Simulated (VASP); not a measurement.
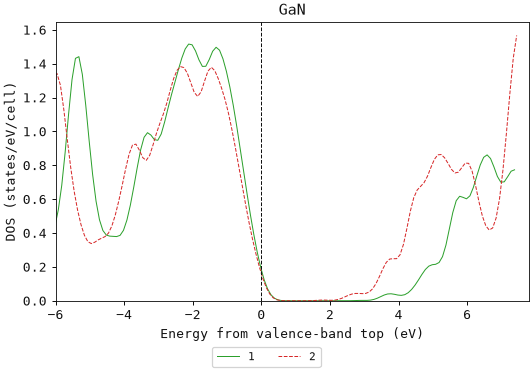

Total densities of states of zincblende GaN, space group F-43m (No. 216), 2 atoms in the primitive cell (cubic a = 4.495 Å), by two methods on the same cell. The DOS curves are built from the levels of the k mesh with Gaussians 0.55 eV wide, which also blur the band edges; ripples of that width can come from the mesh. Each is counted from its own valence-band top.

Which curve is which? The methods: LDA, TB-mBJ.

Answer. 1 is TB-mBJ; 2 is LDA. TB-mBJ gives a gap of 2.91 eV and LDA gives a gap of 1.80 eV.

Settings. TB-mBJ: VASP PAW PBE potentials, release 64 (Ga_d, N), no spin polarisation, no spin-orbit coupling, 10×10×10 k mesh, 520 eV cutoff, Gaussian smearing of 0.03 eV (VASP). LDA: VASP PAW LDA potentials, release 64 (Ga_d, N), no spin polarisation, no spin-orbit coupling, 10×10×10 k mesh, 520 eV cutoff, Gaussian smearing of 0.03 eV (VASP 6.6.1).

Gaps are the smallest over all k points computed. The usual form of GaN is wurtzite. The cell was relaxed beforehand with PBEsol. LDA, GGA and most meta-GGA functionals understate gaps. TB-mBJ: the PAW data sets were made with another functional. TB-mBJ: this is a model potential built to give gaps, with no total energy.

Wall-clock times with 2 atoms in the input: LDA band structure, 16 s; TB-mBJ band structure, 58 s. They ran on one MPI rank of Intel Xeon 6975P-C (Granite Rapids). Launch command: `mpirun -np 1 vasp_std > vasp.out`. Each time covers all that its run computed. The hosts were shared with other jobs, which can slow a run.
